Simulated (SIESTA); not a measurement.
## Energy of MoN₂ along an even scaling of the cell

System: MoN₂ (6 atoms in the cell).
Method: Kohn-Sham DFT of a periodic cell, PBEsol, PseudoDojo 0.4 standard, converted to PSML, no spin polarisation (SIESTA 5.4.2).

The 7 runs differ only in the geometry, by an even scaling of the cell at fixed fractional positions. The structure derives from a Materials Project entry.

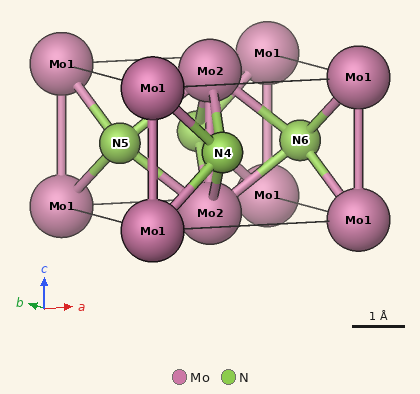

Figure 1. The structure of run 4 (ball-and-stick view of the cell of the calculation, seen slightly off an axis; atoms are numbered from 1 in the order of the input). An atom can appear more than once, as a periodic image.

### Input of run 4
```
SystemName                      MoN2
SystemLabel                     MoN2
NumberOfSpecies                 2
NumberOfAtoms                   6
%block ChemicalSpeciesLabel
  1  42 Mo
  2   7 N
%endblock ChemicalSpeciesLabel

LatticeConstant                 1.0 Ang
%block LatticeVectors
     4.3480530000     0.0000000000     0.0000000000
     0.0000000000     4.3480530000     0.0000000000
     0.0000000000     0.0000000000     2.7674600000
%endblock LatticeVectors
AtomicCoordinatesFormat         Fractional
%block AtomicCoordinatesAndAtomicSpecies
     0.0000000000     0.0000000000     0.0000000000  1  Mo
     0.5000000000     0.5000000000     0.0000000000  1  Mo
     0.6116470000     0.8883530000     0.5000000000  2  N
     0.3883530000     0.1116470000     0.5000000000  2  N
     0.1116470000     0.6116470000     0.5000000000  2  N
     0.8883530000     0.3883530000     0.5000000000  2  N
%endblock AtomicCoordinatesAndAtomicSpecies

%block kgrid.MonkhorstPack
    6   0   0  0.0
    0   6   0  0.0
    0   0  10  0.0
%endblock kgrid.MonkhorstPack
XC.Functional                   GGA
XC.Authors                      PBEsol
PAO.BasisSize                   DZP
PAO.EnergyShift                 0.003 Ry
Mesh.Cutoff                     800 Ry
OccupationFunction              FD
ElectronicTemperature           0.05 eV
MaxSCFIterations                120
SCF.MustConverge                false
SCF.Mixer.Method                Pulay
SCF.Mixer.Weight                0.25
SCF.Mixer.History               8
SCF.DM.Tolerance                5.0e-05
SCF.H.Tolerance                 1.0e-03 eV
WriteForces                     true
Charge.Mulliken                 end
%block PAO.Basis
  Mo 5
  n=4 0 2
    3.234 0.000
  n=5 0 2
    8.897 0.000
  n=4 1 2
    3.729 0.000
  n=5 1 1
    8.897
  n=4 2 2
    6.735 0.000
%endblock PAO.Basis
```

Command:
```bash
siesta MoN2.fdf > MoN2.out 2>&1
```

Run 6 differs from it as follows:
```diff
-     4.3480530000     0.0000000000     0.0000000000
-     0.0000000000     4.3480530000     0.0000000000
-     0.0000000000     0.0000000000     2.7674600000
+     4.4052707853     0.0000000000     0.0000000000
+     0.0000000000     4.4052707853     0.0000000000
+     0.0000000000     0.0000000000     2.8038781237
```

### Results, with one run withheld

```tsv
run	volume per atom (Å³)	free energy per atom, from the lowest run given (meV)	pressure (GPa)
1	8.197	25.51	20.89
2	8.371	7.97	11.57
3	8.546	0.00	3.23
4	8.720	0.62	−4.28
5	8.894	9.11	−11.13
6	9.069	?	?
7	9.243	46.22	−22.52
```

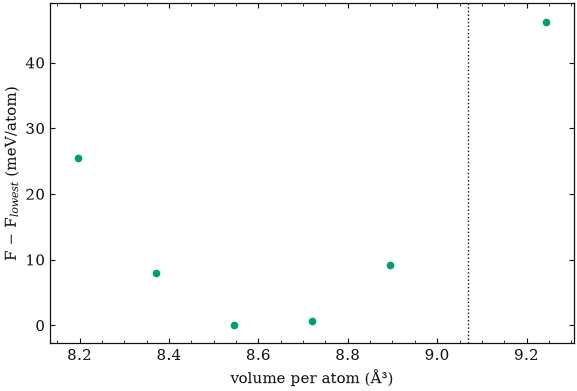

Figure 2. Free energy per atom of the runs given; the dotted line marks run 6.

What should run 6 give?

A cubic polynomial in V^(−2/3) (the Birch–Murnaghan form), fitted to the 6 runs given, misses them by at most 0.04 meV per atom. With x = V^(−2/3) − 0.23730 Å⁻², it reads F = −0.58106 − 486.44 x + 4.0053e+05 x² + 2.3056e+05 x³ (meV per atom). At run 6 it gives 24.56 meV per atom, and the run itself gives 24.56. The slope of the fit gives a pressure −dF/dV of −17.17 GPa there, and the run prints −17.16 GPa. The fit has its minimum at 8.618 Å³ per atom, where V d²F/dV² gives 375 GPa. Cell shape and fractional positions are held, so this is the stiffness under even scaling; the relaxed bulk modulus wasn't computed.

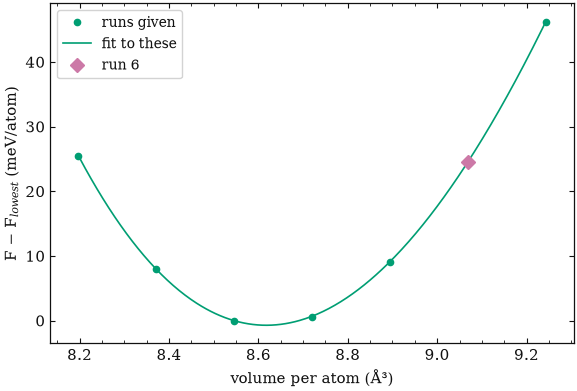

Figure 3. The fit and the withheld run.

### Some lines of the output (run 6)
```
[...]
outcell: Cell volume (Ang**3)        :     54.4132
stepf: Fermi-Dirac step function
siesta: Etot    =     -4924.005939
siesta: FreeEng =     -4924.014155
        iscf     Eharris(eV)        E_KS(eV)     FreeEng(eV)     dDmax    Ef(eV) dHmax(eV)
siesta: E_KS(eV) =            -4948.3991
siesta: E_KS - E_eggbox =     -4948.3991
siesta: Etot    =     -4948.399089
siesta: FreeEng =     -4948.420891
siesta:         Fermi =      -4.715906
siesta: Cell volume =         54.413210 Ang**3
    Orbital volume contribution        =           4.880802 eV
```

Notes: Points of doubt noted for this run: mulliken charges of long orbitals. With a small basis of atomic orbitals these values can differ much from converged plane-wave results.

Run times: 7 timed runs behind this (PBEsol single point; inputs of 6 atoms) took 2.6 to 3.1 min of wall time each (median 2.7 min), on one thread of Arm Neoverse V2. The hosts were shared with other jobs.
